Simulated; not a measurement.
System: Ga₂AsP, space group R3m (No. 160).

The given structure:
```yaml
crystal:
  lattice:
    - [1.96511, 1.13456, 6.41726]
    - [-1.96511, 1.13456, 6.41726]
    - [0.00000, -2.26911, 6.41726]
  atoms:
    - { symbol: As, position: [0.87507, 0.87507, 0.87507] }
    - { symbol: Ga, position: [0.49751, 0.49751, 0.49751] }
    - { symbol: Ga, position: [0.00244, 0.00244, 0.00244] }
    - { symbol: P, position: [0.37498, 0.37498, 0.37498] }
```

Calculation: plane-wave DFT, no spin polarisation; energies at scaled volumes of the given cell, shape and fractions fixed, counted from the fit's minimum, third-order Birch-Murnaghan fit. Level: PBE.

| setting | value |
| --- | --- |
| k mesh | 8×8×8 |
| occupations | Fermi–Dirac |
| smearing width | 0.05 eV |
| potentials | built-in PAW |
| wave cutoff | 420 eV |
| density cutoff | 1680 eV |

Predict the energy against volume. The volume takes the values 20.17, 20.60, 21.03, 21.46, 21.89, 22.32, 22.75 Å³/atom.

A third-order Birch–Murnaghan fit gives V0 = 22.24 Å³/atom, B0 = 68.5 GPa and B′ = 4.6. The energy is 49.31 meV/atom at volume 20.17 Å³/atom and 2.36 meV/atom at 22.75 Å³/atom; the lowest computed point is at volume 22.32 Å³/atom (0.06 meV/atom), and no other minimum shows.

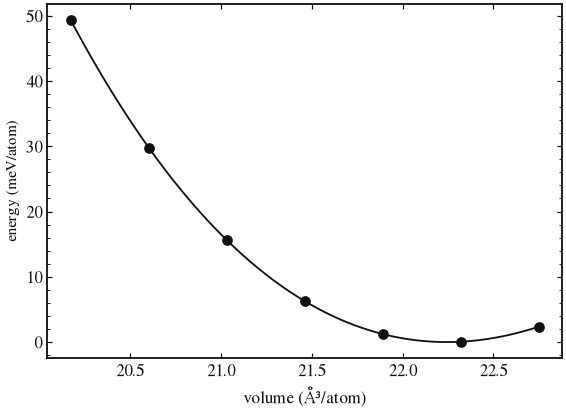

Keep in mind: the atomic fractions, and in a volume scan the shape, are frozen while scaling, which makes layered, chain and framework solids too stiff.

Timing: the PBE equation of state behind this (4 atoms in its input) took 44 s of wall time on 2 threads of Arm Neoverse V2. The host was shared, and the program was a development build.
